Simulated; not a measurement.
# Run report: GaN, band-structure calculation

GaN (Fm-3m, 2 atoms in the cell), computed with DFT, PBE with spin-orbit coupling, plane waves, PAW.

The structure derives from an entry of the Crystallography Open Database. The geometry comes from this level: r2SCAN.

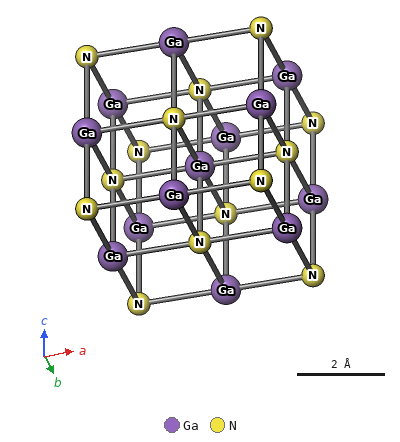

**Figure 1.** The structure (ball-and-stick view of the cell 4 times as large as that of the calculation, set on its symmetry axes, seen at an oblique angle). Near neighbours in the crystal (not all of them lie inside the picture): Ga has 6 N at 2.11 Å; N has 6 Ga at 2.11 Å.

**Results in brief**

```tsv
quantity	value
outcome	converged
space group (tolerance 0.01 Å)	Fm-3m (225)
electrons treated	18
free energy	−4167.0256 eV
Fermi energy	13.629 eV
band gap	0.63 eV
net moment of the cell	0.00 μB
integrated absolute moment	0.00 μB
pressure	8.22 GPa
largest force (length of the vector)	under 0.001 eV/Å
hardware	2 threads of Arm Neoverse V1, 24 GiB of memory available, shared host
wall time	3.5 s (CPU time 6.6 s)
peak memory	0.38 GiB
```

**Remarks**

The cell is under a pressure of 8.2 GPa at this level, so it is not at its equilibrium volume.

**The input**
```yaml
crystal:
  lattice:
    - [0.0, 2.1085153661, 2.1085153661]
    - [2.1085153661, 0.0, 2.1085153661]
    - [2.1085153661, 2.1085153661, 0.0]
  atoms:
    - { symbol: Ga, position: [0.5, 0.5, 0.5] }
    - { symbol: "N", position: [0.0, 0.0, 0.0] }
kpoints:
  mp_grid: { grid: [10, 10, 10] }
  band_path:
    path:
      - [0.0, 0.0, 0.0]
      - [0.5, 0.0, 0.5]
      - [0.625, 0.25, 0.625]
      - [0.375, 0.375, 0.75]
      - [0.5, 0.5, 0.5]
      - [0.5, 0.25, 0.75]
      - [0.0, 0.174479, -0.177083]
      - [0.0, 0.5, 0.5]
    npoints: 1
hamiltonian:
  xc: pbe
scf:
  occupations: { method: fermi_dirac, width: 0.02 }
  n_extra_bands: 8
magnetization:
  noncollinear: true
  spin_orbit: true
output:
  forces: true
  stress: true
  eigenvalues: true
  write_density: true
  write_potential: true
  elf: true
  volumetric_format: npy
```

Launch command:
```bash
dft run input.yaml --threads 2 --pin off --max-ram 2211MiB --backend cpu --events-out ev --progress --plain --runs-dir out
```

**What the program printed**
```
scf.n_extra_bands = 8 over 18 filled bands (N_el = 18.0): the run solves 26 bands
Engine: dft, aarch64-unknown-linux-gnu
Pseudopotentials: kind: paw_fr
Pseudopotential: Ga, paw_fr, valence charge 13, recommended cutoff 420 eV (normal), Ga.paw#standard-fr
Pseudopotential: N, paw_fr, valence charge 5, recommended cutoff 420 eV (normal), N.paw#standard-fr
Functional definition: PBE
  parameter kappa = 0.804
  parameter beta = 0.06672455060314922
  exchange = pbe_x(kappa = kappa, mu = beta*pi^2/3)
  correlation = pbe_c(beta = beta)
non-collinear run that drives no moment, with spin-orbit: no starting moment large enough to seed its density (crystal.atoms[].spin), no starting occupations that ask for one, no magnetisation constraint and no magnetic field, so the semilocal B_xc is pinned to zero
Crystal: 2 atoms, lattice volume = 18.748 Å³
Basis set: ecut = 420 eV, 339 PW (Γ), exchange–correlation on 40×40×40 points (8 copies of the dense FFT grid, shifted against one another)
Bands: 26, of which v1, the nominal top of the filled ones, is band 18 counted from 1 (17 counted from 0)
Symmetry: 48 space group operations + 48 with time reversal
Magnetic group: BNS 225.117 (UNI 1619), of the structure as read, at distance tolerance 2.7e-5 Å
k-points: 47 of 1000
Projection manifold: j_resolved (fully-relativistic pseudo-atomic orbitals)
Non-local potential: Ga, projectors of the file, l = 0: 2, l = 1: 4, l = 2: 6, l = 3: 2
Non-local potential: N, projectors of the file, l = 0: 2, l = 1: 4, l = 2: 2
PAW form: soft (Blöchl's): semilocal exchange-correlation on the pseudo side does not see the compensation charge
PAW one-centre angular grid: Ga, 590 points (default); XC on 64 Gauss nodes
PAW one-centre angular grid: N, 110 points (default); XC on 64 Gauss nodes
Initial density: superposition of atomic densities (chi_scale 0.1, normalization cell, long waves kept (reshape's long-wave potential 0.00 eV rms))
Initial wavefunctions: pseudopotential atomic-orbital guess
Functional: x = pbe(κ = 0.804, μ = 0.2195149727645171), c = pbe(β = 0.06672455060314922)
SCF iter   1: F=—  HF=-4167.552731 eV  |F-HF|=—  |Δ(HF+E_count)|=         —  Δρ=1.13e-1  dr2=1.90e0  dr2_m=0.00e0 (ungated)  ethr=3.10e-3  |M|=0.00e0 ∫|m|=0.00e0 μB  |m|>n=0.0e0 m-floor=0.0e0 τ_xc=0.0e0  β_m=0.30  ⟨swp⟩=6.1  Hψ=3230  notcnv=0
preconditioner: auto → none  [insulator: Δε(μ)=1.994 eV  Ē_g=19.451 eV  σ=0.020 eV  W_gap=1.00  n_scr=8 (ndim 8)  ℏωp=36.4 eV  f_vac=0.000  D(μ)=0.00/eV (n_scr^D=0)  ε∞_Penn≈4.5]
SCF iter   2: F=—  HF=-4167.063973 eV  |F-HF|=—  |Δ(HF+E_count)|=   4.89e-1  Δρ=5.50e-2  dr2=2.19e-1  dr2_m=0.00e0 (ungated)  ethr=3.10e-3  |M|=0.00e0 ∫|m|=0.00e0 μB  |m|>n=0.0e0 m-floor=0.0e0 τ_xc=0.0e0  β_m=0.36  ⟨swp⟩=2.0  Hψ=1034  notcnv=0  defer=156
SCF iter   3: F=—  HF=-4167.029425 eV  |F-HF|=—  |Δ(HF+E_count)|=   3.45e-2  Δρ=2.68e-2  dr2=4.43e-2  dr2_m=0.00e0 (ungated)  ethr=1.22e-3  |M|=0.00e0 ∫|m|=0.00e0 μB  |m|>n=0.0e0 m-floor=0.0e0 τ_xc=0.0e0  β_m=0.54  ⟨swp⟩=2.5  Hψ=733  notcnv=0  defer=156
SCF iter   4: F=—  HF=-4167.026101 eV  |F-HF|=—  |Δ(HF+E_count)|=   3.32e-3  Δρ=4.15e-3  dr2=1.42e-3  dr2_m=0.00e0 (ungated)  ethr=2.46e-4  |M|=0.00e0 ∫|m|=0.00e0 μB  |m|>n=0.0e0 m-floor=0.0e0 τ_xc=0.0e0  β_m=0.49  ⟨swp⟩=2.1  Hψ=700  notcnv=0  defer=156
SCF iter   5: F=—  HF=-4167.025588 eV  |F-HF|=—  |Δ(HF+E_count)|=   5.13e-4  Δρ=5.93e-4  dr2=2.83e-5  dr2_m=0.00e0 (ungated)  ethr=7.91e-6  |M|=0.00e0 ∫|m|=0.00e0 μB  |m|>n=0.0e0 m-floor=0.0e0 τ_xc=0.0e0  β_m=0.75  ⟨swp⟩=2.0  Hψ=1049  notcnv=0  defer=156
SCF iter   6: F=—  HF=-4167.025603 eV  |F-HF|=—  |Δ(HF+E_count)|=   1.49e-5  Δρ=1.01e-4  dr2=9.35e-7  dr2_m=0.00e0 (ungated)  ethr=1.57e-7  |M|=0.00e0 ∫|m|=0.00e0 μB  |m|>n=0.0e0 m-floor=0.0e0 τ_xc=0.0e0  β_m=0.87  ⟨swp⟩=2.4  Hψ=1030  notcnv=0  defer=156
SCF iter   7: F=-4167.025604 eV  HF=-4167.025604 eV  |F-HF|=2.09e-9  |Δ(HF+E_count)|=   6.82e-7  Δρ=4.88e-6  dr2=2.65e-9  dr2_m=0.00e0 (ungated)  ethr=5.56e-10  |M|=0.00e0 ∫|m|=0.00e0 μB  |m|>n=0.0e0 m-floor=0.0e0 τ_xc=0.0e0  ⟨swp⟩=11.9  Hψ=4517  notcnv=0
SCF 1 converged in 7 iterations: F = -4167.025604 eV  dr2 = 2.65e-9
  greatest PAW one-centre occupation: 0.997 electrons in one spin orbital (limit 2), on the Ga atom at site 0 (counted from 0), in its partial waves of l = 2
```

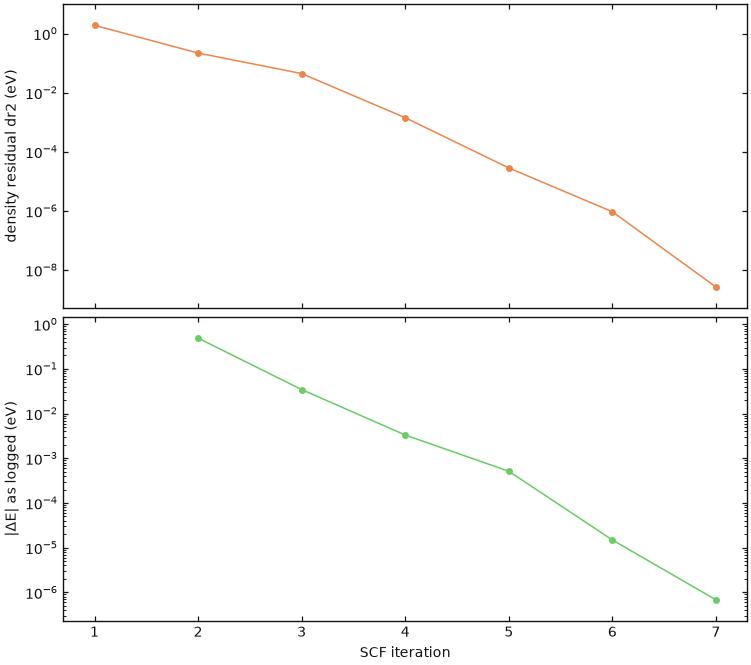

**Figure 2.** Convergence of the self-consistent field: density residual dr2 and size of the energy change against the SCF iteration. The residual falls at every step.

```
NSCF: frozen V_eff on 8 k-points
SCF converged after 7 iterations
Magnetization: |M| = 0.0000 μB,  M = (+0.0000, +0.0000, +0.0000) μB
Absolute magnetization: 0.0000 μB (∫|m|)
  site 0: m = (+0.0000, +0.0000, +0.0000) μB, |m| = 0.0000 μB  (R = 0.87 Å)
  site 1: m = (+0.0000, +0.0000, +0.0000) μB, |m| = 0.0000 μB  (R = 0.87 Å)
Free energy (F): -4167.025604 eV
Harris-Foulkes:  -4167.025604 eV  (|F-HF|=2.09e-9)
Internal energy: -4167.025604 eV  (E = F + TS)
E sigma→0 (E₀):  -4167.025604 eV
Fermi energy:    13.628574 eV
--- Per-component energies (eV) ---
  E_band       = 49.535325
  E_kinetic    = 248.634413
  E_local      = -1660.947830  (includes V_loc(G=0)·N_el)
  E_nonlocal   = 477.394319
  E_hartree    = 781.359803
  E_xc         = -128.714802
  E_vxc        = -134.279518  (∫ρ·V_xc dr)
  E_paw        = -2124.284595  (= ΣΔE_a)
  E_vpaw       = -443.983562  (= ΣTr[D̂ρ^β])
  E_aug_tail   = -0.000124  (compensation charges beyond the density's cutoff)
  E_ewald      = -1760.466788
  E_smearing   = -0.000000  (= −TS)
  E_closure    = -0.000000  (closes the sum)
  Σ components = -4167.025604   (vs F -4167.025604, Δ=0.00e0)
--- Forces (eV/Å), atoms counted from 1 ---
  atom   1  Ga     0.00000000    -0.00000000    -0.00000000
  atom   2  N     -0.00000000     0.00000000    -0.00000000
  max |Σ_I F_I| component: 4.44e-29 eV/Å
--- Stress (GPa, compression-positive) ---
        8.222186       0.000000       0.000000
       -0.000000       8.222186       0.000000
       -0.000000      -0.000000       8.222186
  P = ⅓ Tr σ = 8.2222 GPa (82.222 kbar)
--- Band table (eV; the first three rows and the last of 47) ---
  k-point 0: bands = ["-4.0638", "-4.0638", "-0.9887", "-0.9887", "-0.9887", "-0.9887", "-0.5700", "-0.5700", "-0.5062", "-0.5062", "-0.5062", "-0.5062", "12.7441", "12.7441", "12.7965", "12.7965", "12.7965", "12.7965", "15.6098", "15.6098", "27.9437", "27.9437", "27.9437", "27.9437", "27.9854", "27.9854"]
  k-point 1: bands = ["-3.8681", "-3.8681", "-0.9935", "-0.9935", "-0.9864", "-0.9864", "-0.5641", "-0.5641", "-0.5262", "-0.5262", "-0.5044", "-0.5044", "11.6010", "11.6010", "12.7860", "12.7860", "12.8172", "12.8172", "16.5659", "16.5659", "25.5956", "25.5956", "27.1548", "27.1548", "27.3073", "27.3073"]
  k-point 2: bands = ["-3.3013", "-3.3013", "-1.0136", "-1.0136", "-0.9852", "-0.9852", "-0.5864", "-0.5864", "-0.5345", "-0.5345", "-0.4909", "-0.4909", "9.5622", "9.5622", "12.8592", "12.8592", "12.8813", "12.8813", "17.8348", "17.8348", "23.5666", "23.5666", "25.3908", "25.3908", "25.5990", "25.5990"]
  k-point 46: bands = ["-2.2291", "-2.2291", "-1.0112", "-1.0112", "-0.6948", "-0.6948", "-0.5528", "-0.5528", "-0.3907", "-0.3907", "2.0896", "2.0896", "7.3358", "7.3358", "8.5509", "8.5509", "8.7677", "8.7677", "17.8911", "17.8911", "23.0229", "23.0229", "23.8651", "23.8651", "24.2379", "24.2379"]
```

**File rho_z.tsv**
```
# z_ang	rho[e/angstrom^3]	m_x[e/angstrom^3]	m_y[e/angstrom^3]	m_z[e/angstrom^3]	m_norm[e/angstrom^3]
# format = dft-planar-average/11
# lattice	0.000000000	2.108515366	2.108515366
# lattice	2.108515366	0.000000000	2.108515366
# lattice	2.108515366	2.108515366	0.000000000
# sites	2
# site	31	2.108515366	2.108515366	2.108515366
# site	7	0.000000000	0.000000000	0.000000000
0.000000	7.581470e-1	0.000000e0	0.000000e0	0.000000e0	0.000000e0
0.149095	7.420073e-1	0.000000e0	0.000000e0	0.000000e0	0.000000e0
0.298189	6.935386e-1	0.000000e0	0.000000e0	0.000000e0	0.000000e0
0.447284	6.211106e-1	0.000000e0	0.000000e0	0.000000e0	0.000000e0
0.596378	5.518766e-1	0.000000e0	0.000000e0	0.000000e0	0.000000e0
0.745473	5.265513e-1	0.000000e0	0.000000e0	0.000000e0	0.000000e0
0.894567	6.047556e-1	0.000000e0	0.000000e0	0.000000e0	0.000000e0
1.043662	8.804398e-1	0.000000e0	0.000000e0	0.000000e0	0.000000e0
1.192756	1.412064e0	0.000000e0	0.000000e0	0.000000e0	0.000000e0
1.341851	2.030344e0	0.000000e0	0.000000e0	0.000000e0	0.000000e0
1.490946	2.318288e0	0.000000e0	0.000000e0	0.000000e0	0.000000e0
1.640040	2.030344e0	0.000000e0	0.000000e0	0.000000e0	0.000000e0
1.789135	1.412064e0	0.000000e0	0.000000e0	0.000000e0	0.000000e0
1.938229	8.804398e-1	0.000000e0	0.000000e0	0.000000e0	0.000000e0
2.087324	6.047556e-1	0.000000e0	0.000000e0	0.000000e0	0.000000e0
2.236418	5.265513e-1	0.000000e0	0.000000e0	0.000000e0	0.000000e0
2.385513	5.518766e-1	0.000000e0	0.000000e0	0.000000e0	0.000000e0
2.534607	6.211106e-1	0.000000e0	0.000000e0	0.000000e0	0.000000e0
2.683702	6.935386e-1	0.000000e0	0.000000e0	0.000000e0	0.000000e0
2.832796	7.420073e-1	0.000000e0	0.000000e0	0.000000e0	0.000000e0
```

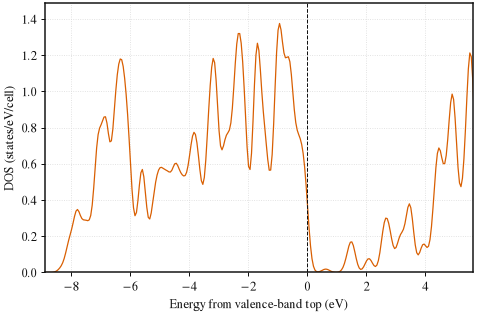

**Figure 3.** Density of states (the curve is built from the levels of the k mesh with Gaussians 0.3 eV wide, which also blur the band edges), with energies from the valence-band top. There is a gap of 0.67 eV on the k-point mesh. Small ripples come from the finite k-point mesh.

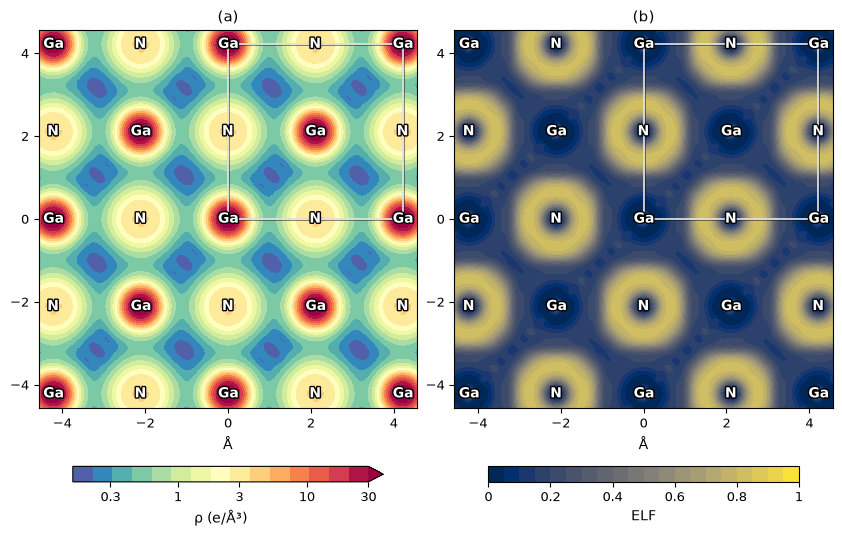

**Figure 4.** (a) valence charge density (pseudo); (b) electron localisation function on the (010) plane of the conventional cell. Atoms in the plane: Ga and N. Ga–N (2.11 Å): ρ at the midpoint is about 0.52 e/Å³; the ELF is about 0.35 at the midpoint. Away from the nuclei the density in this plane falls to 0.15 e/Å³ at its lowest. Core electrons are frozen (PAW), so the fields are smoothed inside the atomic spheres.

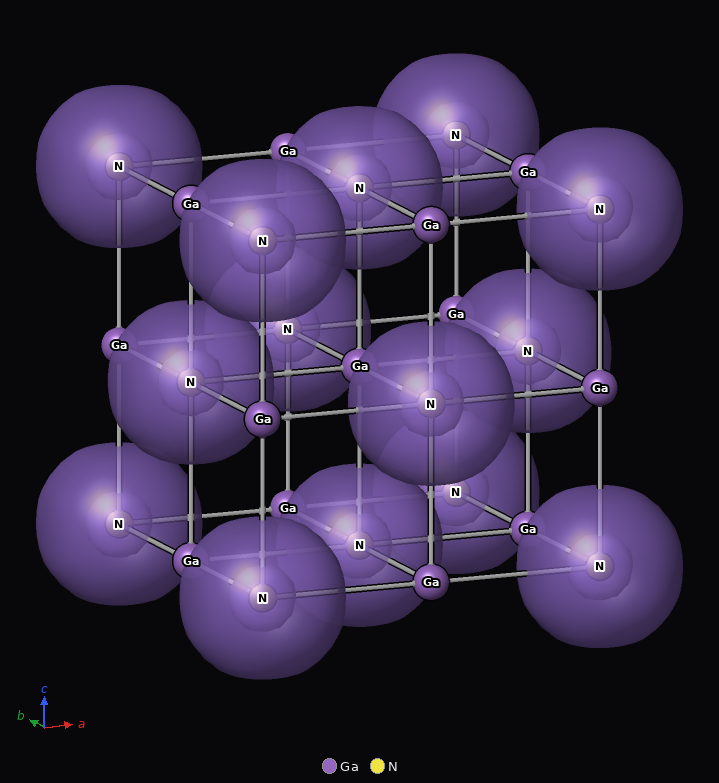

**Figure 5.** Isosurface of the electron localisation function at 0.6 (purple), seen slightly off an axis. Core shells and regions of very low density are left out. Sticks mark near contacts. The outline is the cell set on symmetry axes. Along the contacts the grid gives the following. Ga–N (2.11 Å): the ELF is about 0.35 at the midpoint.
